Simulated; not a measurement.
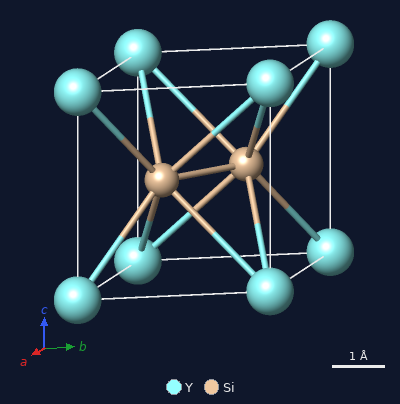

Structure drawing (ball-and-stick), viewed slightly off an axis. Lines trace the edges of the conventional unit cell.

The cell measures a = 3.83 Å, b = 3.83 Å, c = 4.14 Å, α = 90.00°, β = 90.00°, γ = 120.00°.

Find the formula by counting the atoms in the cell.

YSi2. The cell holds 1 Y, 2 Si, counting shared atoms by their share.

Space group?

P6/mmm (No. 191), with Y on 1a and Si on 2d.

To which structure type does it belong?

AlB₂ type.

In how many dimensions do the bonds extend?

The bonds build a three-dimensional framework.

Provenance: a structure as deposited in the Crystallography Open Database. Earlier steps of the study may have refined or changed the cell and positions. It went into a calculation with the program.

At this level of theory the cell isn't at rest (compressed, at 12 GPa), so its distances can differ from those at equilibrium, the more so the softer the solid.

Run time: the r2SCAN single point behind this (3 atoms in its input) took 2.9 s (wall time) on one thread (processor not recorded). The program was a development build.
